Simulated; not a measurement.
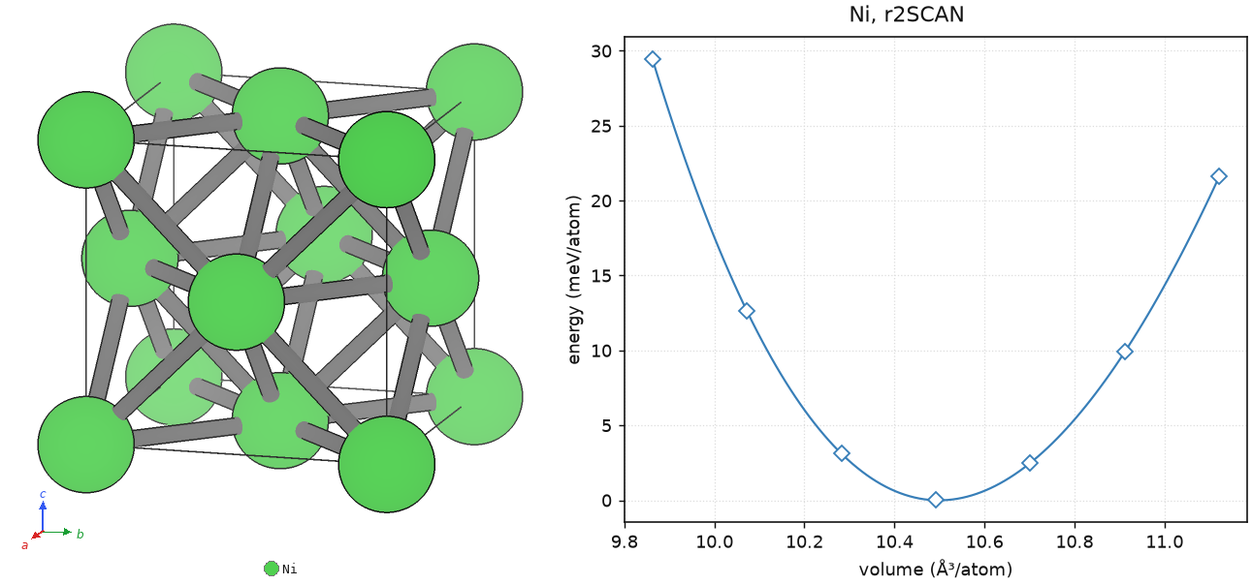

The picture above shows the energy against volume for Ni, space group Fm-3m (No. 225). The conventional cell is drawn beside the plot.

Cell as given: a = 2.457 Å, b = 2.457 Å, c = 2.457 Å, α = 60.00°, β = 60.00°, γ = 60.00°; 1 atom.

How it was computed, with an electronic-structure code: plane-wave DFT, collinear spins; energies at scaled volumes of the given cell, shape and fractions fixed, counted from the fit's minimum, third-order Birch-Murnaghan fit. Level: r2SCAN, collinear spin.

| setting | value |
| --- | --- |
| k mesh | 13×13×13 |
| occupations | Fermi–Dirac |
| smearing width | 0.05 eV |
| potentials | built-in PAW |
| wave cutoff | 500 eV |
| density cutoff | 2000 eV |

This calculation gives: equilibrium volume 10.50 Å³/atom and bulk modulus 213 GPa.

Now the level changes from r2SCAN to LDA. The second calculation uses wave cutoff 420.0 eV. What happens?

The equilibrium volume falls from 10.50 to 10.04 Å³/atom (−4.4 %) and the bulk modulus rises from 213 to 256 GPa (+20 %).

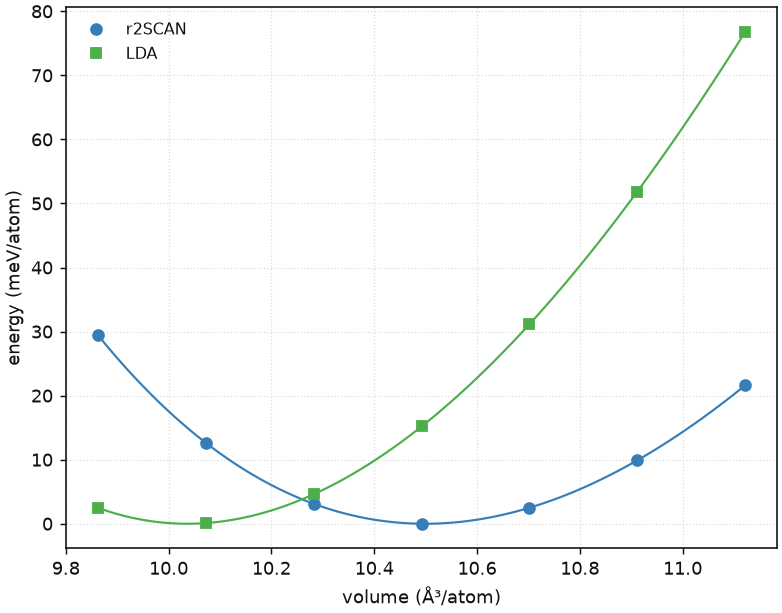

The two results together.

For r2SCAN, limits of the calculation: state may lie high.

V0 and the bulk modulus come from third-order Birch–Murnaghan fits.

Wall times: LDA single point (7 runs), 1.5 to 1.8 s each; r2SCAN single point (7 runs), 3.9 to 4.7 s each; LDA equation of state, 12 s; r2SCAN equation of state, 30 s. They ran on 2 threads of Arm Neoverse V2. Each time covers all that its run computed. The hosts were shared with other jobs. The program was a development build.
